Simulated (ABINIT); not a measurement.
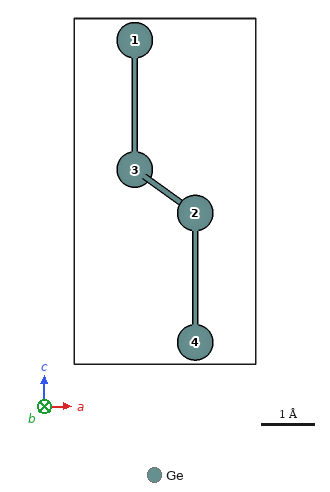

The input geometry (ball-and-stick view of the cell of the calculation, along the b axis; atoms are numbered from 1 in the order of the input). An atom can appear more than once, as a periodic image. Near neighbours in the periodic cell (some may lie outside the picture): Ge has 4 Ge at 2.45 to 2.47 Å.

Ge: geometry relaxation (part 1 of 2)

The run: geometry relaxation of Ge (P6₃/mmc, 4 atoms in the cell). Method and program: Kohn-Sham DFT of a periodic cell, PBEsol, JTH PAW PBE v2.0, no spin polarisation (ABINIT 10.8.3).

The structure derives from a Materials Project entry.

### The program's output
```
.Version 10.8.3 of ABINIT
 Symmetries : space group P6_3/m m c (#194); Bravais hP (primitive hexag.)
================================================================================
 Values of the parameters that define the memory need of the present run
     intxc =       0    ionmov =      22      iscf =      17    lmnmax =      18
     lnmax =       6     mgfft =      60  mpssoang =       3    mqgrid =    4022
     natom =       4  nloc_mem =       2    nspden =       1   nspinor =       1
    nsppol =       1      nsym =      24    n1xccc =       1    ntypat =       1
    occopt =       3   xclevel =       2
       mpw =        3851          nfft =       77760          nkpt =          14
 PAW method is used; the additional fine FFT grid is defined by:
   mgfftf=        90    nfftf =    225000
================================================================================
================================================================================

--------------------------------------------------------------------------------
------------- Echo of variables that govern the present computation ------------
--------------------------------------------------------------------------------
 -outvars: echo values of preprocessed input variables --------
            acell      1.8897261259E+00  1.8897261259E+00  1.8897261259E+00 Bohr
              amu      7.26100000E+01
          chkprim           0
      chksymtnons           0
          dilatmx      1.08000000E+00
             ecut      2.20000000E+01 Hartree
           ecutsm      5.00000000E-01 Hartree
           enunit           2
           ionmov          22
              ixc     -116133
         kptrlatt        6    0    0      0    6    0      0    0    3
          kptrlen      3.74130508E+01
            natom           4
            nband          34
            ngfft          36      36      60
          ngfftdg          50      50      90
             nkpt          14
            nstep         100
             nsym          24
            ntime          60
           ntypat           1
           occopt           3
          optcell           2
        pawecutdg      4.40000000E+01 Hartree
          pawovlp     -1.0000000000E+00
         pawxcdev           0
           prtden           0
        prtebands           0
           prteig           0
            prtwf           0
            rprim      3.9975858431E+00  0.0000000000E+00  0.0000000000E+00
                      -1.9987929216E+00  3.4620108940E+00  0.0000000000E+00
                       0.0000000000E+00  0.0000000000E+00  6.5993779500E+00
          spgroup         194
           tolmxf      5.00000000E-04
           tolsym      1.00000000E-06
           tolvrs      1.00000000E-09
           tsmear      1.83746611E-03 Hartree
            typat      1  1  1  1
           useylm           1
           xangst     -3.3333577440E-11  2.3080072627E+00  6.1842688277E+00
                       1.9987929215E+00  1.1540036313E+00  2.8845798527E+00
                      -3.3333577440E-11  2.3080072627E+00  3.7147980973E+00
                       1.9987929215E+00  1.1540036313E+00  4.1510912228E-01
            xcart     -6.2991332158E-11  4.3615016230E+00  1.1686574373E+01
                       3.7771712041E+00  2.1807508115E+00  5.4510659100E+00
                      -6.2991332158E-11  4.3615016230E+00  7.0199510169E+00
                       3.7771712041E+00  2.1807508115E+00  7.8444255347E-01
             xred      3.3333333333E-01  6.6666666667E-01  9.3709875000E-01
                       6.6666666667E-01  3.3333333333E-01  4.3709875000E-01
                       3.3333333333E-01  6.6666666667E-01  5.6290125000E-01
                       6.6666666667E-01  3.3333333333E-01  6.2901250000E-02
            znucl       32.00000

================================================================================

 chkinp: Checking input parameters for consistency.

================================================================================
== DATASET  1 ==================================================================

--- !DatasetInfo
iteration_state: {dtset: 1, }
dimensions: {natom: 4, nkpt: 14, mband: 34, nsppol: 1, nspinor: 1, nspden: 1, mpw: 3851, }
cutoff_energies: {ecut:  22.0, pawecutdg:  44.0, }
electrons: {nelect:   5.60000000E+01, charge:   0.00000000E+00, occopt:   3.00000000E+00, tsmear:   1.83746611E-03, }
meta: {optdriver: 0, ionmov: 22, optcell: 2, iscf: 17, paral_kgb: 0, }
...

 Real(R)+Recip(G) space primitive vectors, cartesian coordinates (Bohr,Bohr^-1):
 R(1)=  7.5543424  0.0000000  0.0000000  G(1)=  0.1323742  0.0764263  0.0000000
 R(2)= -3.7771712  6.5422524  0.0000000  G(2)=  0.0000000  0.1528526  0.0000000
 R(3)=  0.0000000  0.0000000 12.4710169  G(3)=  0.0000000  0.0000000  0.0801859
 Unit cell volume ucvol=  6.1634777E+02 bohr^3
 Angles (23,13,12)=  9.00000000E+01  9.00000000E+01  1.20000000E+02 degrees

 Coarse grid specifications (used for wave-functions):

 getcut: wavevector=  0.0000  0.0000  0.0000  ngfft=  36  36  60
         ecut(hartree)=     25.661   => boxcut(ratio)=   2.08980

 Fine grid specifications (used for densities):

 getcut: wavevector=  0.0000  0.0000  0.0000  ngfft=  50  50  90
         ecut(hartree)=     51.322   => boxcut(ratio)=   2.05293

--- Pseudopotential description ------------------------------------------------
- pspini: atom type   1  psp file is ./Ge.GGA_PBE-JTH.xml
 Pseudopotential format is: paw10
 basis_size (lnmax)=  6 (lmn_size= 18), orbitals=   0   0   1   1   2   2
 Spheres core radius: rc_sph= 2.30476891
 Shapefunction is SIN type: shapef(r)=[sin(pi*r/rshp)/(pi*r/rshp)]**2
 Radius for shape functions =  1.99988291
 Compensation charge density is not taken into account in XC energy/potential

   4.53893937E+03                                ecore*ucvol(ha*bohr**3)
--------------------------------------------------------------------------------

================================================================================

=== [ionmov=22] Limited-memory Broyden-Fletcher-Goldfarb-Shanno method
================================================================================

--- Iteration: ( 1/60) Internal Cycle: (1/1)
--------------------------------------------------------------------------------

---SELF-CONSISTENT-FIELD CONVERGENCE--------------------------------------------

--- !BeginCycle
iteration_state: {dtset: 1, itime: 1, icycle: 1, }
solver: {iscf: 17, nstep: 100, nline: 4, wfoptalg: 10, }
tolerances: {tolvrs: 1.00E-09, }
...

     iter   Etot(hartree)      deltaE(h)  residm     nres2
 ETOT  1  -379.66386231090    -3.797E+02 4.121E+00 6.277E+00
 ETOT  2  -382.24151071950    -2.578E+00 3.636E-01 3.773E+00
 ETOT  3  -382.23137673207     1.013E-02 7.737E-02 1.153E+00
 ETOT  4  -382.22640435933     4.972E-03 4.783E-02 1.385E-01
 ETOT  5  -382.22574620807     6.582E-04 4.027E-02 2.026E-02
 ETOT  6  -382.22583237019    -8.616E-05 1.800E-02 2.308E-03
 ETOT  7  -382.22583296782    -5.976E-07 1.348E-02 1.592E-04
 ETOT  8  -382.22583293917     2.864E-08 1.255E-02 1.065E-05
 ETOT  9  -382.22583308259    -1.434E-07 5.384E-03 2.483E-06
 ETOT 10  -382.22583306564     1.695E-08 3.024E-03 2.139E-07
 ETOT 11  -382.22583306606    -4.197E-10 2.212E-03 1.122E-08
 ETOT 12  -382.22583306604     2.143E-11 9.418E-04 1.647E-09
 ETOT 13  -382.22583306604     2.501E-12 8.175E-04 2.199E-11

 At SCF step   13       nres2   =  2.20E-11 < tolvrs=  1.00E-09 =>converged.

 Cartesian components of stress tensor (hartree/bohr^3)
  sigma(1 1)= -1.37545608E-05  sigma(3 2)=  0.00000000E+00
  sigma(2 2)= -1.37545613E-05  sigma(3 1)=  0.00000000E+00
  sigma(3 3)=  4.46645014E-06  sigma(2 1)=  1.72361263E-13

--- !ResultsGS
iteration_state: {dtset: 1, itime: 1, icycle: 1, }
comment   : Summary of ground state results
lattice_vectors:
- [  7.5543424,   0.0000000,   0.0000000, ]
- [ -3.7771712,   6.5422524,   0.0000000, ]
- [  0.0000000,   0.0000000,  12.4710169, ]
lattice_lengths: [   7.55434,    7.55434,   12.47102, ]
lattice_angles: [ 90.000,  90.000, 120.000, ] # degrees, (23, 13, 12)
lattice_volume:   6.1634777E+02
convergence: {deltae:  2.501E-12, res2:  2.199E-11, residm:  8.175E-04, diffor: null, }
etotal    :  -3.82225833E+02
entropy   :   0.00000000E+00
fermie    :   2.49850006E-01
cartesian_stress_tensor: # hartree/bohr^3
- [ -1.37545608E-05,   1.72361263E-13,   0.00000000E+00, ]
- [  1.72361263E-13,  -1.37545613E-05,   0.00000000E+00, ]
- [  0.00000000E+00,   0.00000000E+00,   4.46645014E-06, ]
pressure_GPa:   2.2598E-01
xred      :
- [  3.3333E-01,   6.6667E-01,   9.3710E-01, Ge]
- [  6.6667E-01,   3.3333E-01,   4.3710E-01, Ge]
- [  3.3333E-01,   6.6667E-01,   5.6290E-01, Ge]
- [  6.6667E-01,   3.3333E-01,   6.2901E-02, Ge]
cartesian_forces: # hartree/bohr
- [  5.34655118E-28,   3.90998817E-28,  -4.32882357E-04, ]
- [  1.06931024E-28,  -2.05788851E-29,  -4.32882357E-04, ]
- [  1.06931024E-28,   9.67207600E-28,   4.32882357E-04, ]
- [ -7.48517166E-28,  -1.33762753E-27,   4.32882357E-04, ]
force_length_stats: {min:   4.32882357E-04, max:   4.32882357E-04, mean:   4.32882357E-04, }
...

 Integrated electronic density in atomic spheres:
 ------------------------------------------------
 Atom  Sphere_radius  Integrated_density
    1        2.30477         12.37704030
    2        2.30477         12.37704030
    3        2.30477         12.37704030
    4        2.30477         12.37704030

---OUTPUT-----------------------------------------------------------------------

 Cartesian coordinates (xcart) [bohr]
 -6.29913321577183E-11  4.36150162304610E+00  1.16865743733844E+01
  3.77717120410108E+00  2.18075081152305E+00  5.45106590995705E+00
 -6.29913321577183E-11  4.36150162304610E+00  7.01995101689769E+00
  3.77717120410108E+00  2.18075081152305E+00  7.84442553470322E-01
 Reduced coordinates (xred)
  3.33333333333333E-01  6.66666666666667E-01  9.37098750000000E-01
  6.66666666666666E-01  3.33333333333333E-01  4.37098750000000E-01
  3.33333333333333E-01  6.66666666666667E-01  5.62901250000000E-01
  6.66666666666666E-01  3.33333333333333E-01  6.29012500000000E-02
 Cartesian forces (fcart) [Ha/bohr]; max,rms= 4.32882E-04 2.49925E-04 (free atoms)
  5.34655118400851E-28  3.90998816941194E-28 -4.32882357070023E-04
  1.06931023680170E-28 -2.05788851002173E-29 -4.32882357070023E-04
  1.06931023680170E-28  9.67207599784344E-28  4.32882357070023E-04
 -7.48517165761192E-28 -1.33762753162532E-27  4.32882357070023E-04
 Gradient of E wrt nuclear positions in reduced coordinates (gred)
 -4.03896783473158E-27 -5.38529044630878E-28  5.39848320235703E-03
 -8.07793566946316E-28  5.38529044630877E-28  5.39848320235703E-03
 -8.07793566946316E-28 -5.92381949093965E-27 -5.39848320235703E-03
  5.65455496862421E-27  5.92381949093965E-27 -5.39848320235703E-03
 Scale of Primitive Cell (acell) [bohr]
  1.88972612590778E+00  1.88972612590778E+00  1.88972612590778E+00
 Real space primitive translations (rprimd) [bohr]
  7.55434240826516E+00  0.00000000000000E+00  0.00000000000000E+00
 -3.77717120422707E+00  6.54225243456916E+00  0.00000000000000E+00
  0.00000000000000E+00  0.00000000000000E+00  1.24710169268547E+01
 Unitary Cell Volume (ucvol) [Bohr^3]=  6.16347774181213E+02
 Angles (23,13,12)= [degrees]
  9.00000000000000E+01  9.00000000000000E+01  1.20000000000145E+02
 Lengths [Bohr]
  7.55434240826516E+00  7.55434240842101E+00  1.24710169268547E+01
 Stress tensor in cartesian coordinates (strten) [Ha/bohr^3]
 -1.37545608347167E-05  1.72361262664036E-13  0.00000000000000E+00
  1.72361262664036E-13 -1.37545612922813E-05  0.00000000000000E+00
  0.00000000000000E+00  0.00000000000000E+00  4.46645013942558E-06
 Total energy (etotal) [Ha]= -3.82225833066035E+02

--- Iteration: ( 2/60) Internal Cycle: (1/1)
--------------------------------------------------------------------------------

---SELF-CONSISTENT-FIELD CONVERGENCE--------------------------------------------

--- !BeginCycle
iteration_state: {dtset: 1, itime: 2, icycle: 1, }
solver: {iscf: 17, nstep: 100, nline: 4, wfoptalg: 10, }
tolerances: {tolvrs: 1.00E-09, }
...

     iter   Etot(hartree)      deltaE(h)  residm     nres2
 ETOT  1  -382.22586812376    -3.822E+02 4.673E-04 6.585E-03
 ETOT  2  -382.22584346348     2.466E-05 2.907E-04 6.264E-04
 ETOT  3  -382.22584066384     2.800E-06 5.922E-05 1.262E-04
 ETOT  4  -382.22584011574     5.481E-07 2.785E-04 1.420E-05
 ETOT  5  -382.22584017932    -6.358E-08 5.959E-05 4.622E-06
 ETOT  6  -382.22584020392    -2.460E-08 2.746E-04 3.981E-07
 ETOT  7  -382.22584020751    -3.586E-09 5.962E-05 6.025E-08
 ETOT  8  -382.22584020807    -5.668E-10 2.745E-04 5.602E-09
 ETOT  9  -382.22584020812    -4.644E-11 6.132E-05 1.781E-09
 ETOT 10  -382.22584020812     1.478E-12 2.744E-04 1.592E-10

 At SCF step   10       nres2   =  1.59E-10 < tolvrs=  1.00E-09 =>converged.

 Cartesian components of stress tensor (hartree/bohr^3)
  sigma(1 1)= -1.08053596E-05  sigma(3 2)=  0.00000000E+00
  sigma(2 2)= -1.08053600E-05  sigma(3 1)=  0.00000000E+00
  sigma(3 3)=  3.25366845E-06  sigma(2 1)=  1.72171072E-13

--- !ResultsGS
iteration_state: {dtset: 1, itime: 2, icycle: 1, }
comment   : Summary of ground state results
lattice_vectors:
- [  7.5574596,   0.0000000,   0.0000000, ]
- [ -3.7787298,   6.5449520,   0.0000000, ]
- [  0.0000000,   0.0000000,  12.4693459, ]
lattice_lengths: [   7.55746,    7.55746,   12.46935, ]
lattice_angles: [ 90.000,  90.000, 120.000, ] # degrees, (23, 13, 12)
lattice_volume:   6.1677388E+02
convergence: {deltae:  1.478E-12, res2:  1.592E-10, residm:  2.744E-04, diffor: null, }
etotal    :  -3.82225840E+02
entropy   :   0.00000000E+00
fermie    :   2.49477848E-01
cartesian_stress_tensor: # hartree/bohr^3
- [ -1.08053596E-05,   1.72171072E-13,   0.00000000E+00, ]
- [  1.72171072E-13,  -1.08053600E-05,   0.00000000E+00, ]
- [  0.00000000E+00,   0.00000000E+00,   3.25366845E-06, ]
pressure_GPa:   1.8003E-01
xred      :
- [  3.3333E-01,   6.6667E-01,   9.3706E-01, Ge]
- [  6.6667E-01,   3.3333E-01,   4.3706E-01, Ge]
- [  3.3333E-01,   6.6667E-01,   5.6294E-01, Ge]
- [  6.6667E-01,   3.3333E-01,   6.2936E-02, Ge]
cartesian_forces: # hartree/bohr
- [ -4.63176646E-28,  -8.43386277E-28,  -2.28981736E-04, ]
- [ -3.20660755E-28,   6.17111910E-29,  -2.28981736E-04, ]
- [  5.34434591E-28,   8.84527071E-28,   2.28981736E-04, ]
- [  2.49402809E-28,  -1.02851985E-28,   2.28981736E-04, ]
force_length_stats: {min:   2.28981736E-04, max:   2.28981736E-04, mean:   2.28981736E-04, }
...

 Integrated electronic density in atomic spheres:
 ------------------------------------------------
 Atom  Sphere_radius  Integrated_density
    1        2.30477         12.37619587
    2        2.30477         12.37619587
    3        2.30477         12.37619587
    4        2.30477         12.37619587

---OUTPUT-----------------------------------------------------------------------
```

Command: `abinit run.abi > log 2>&1`.
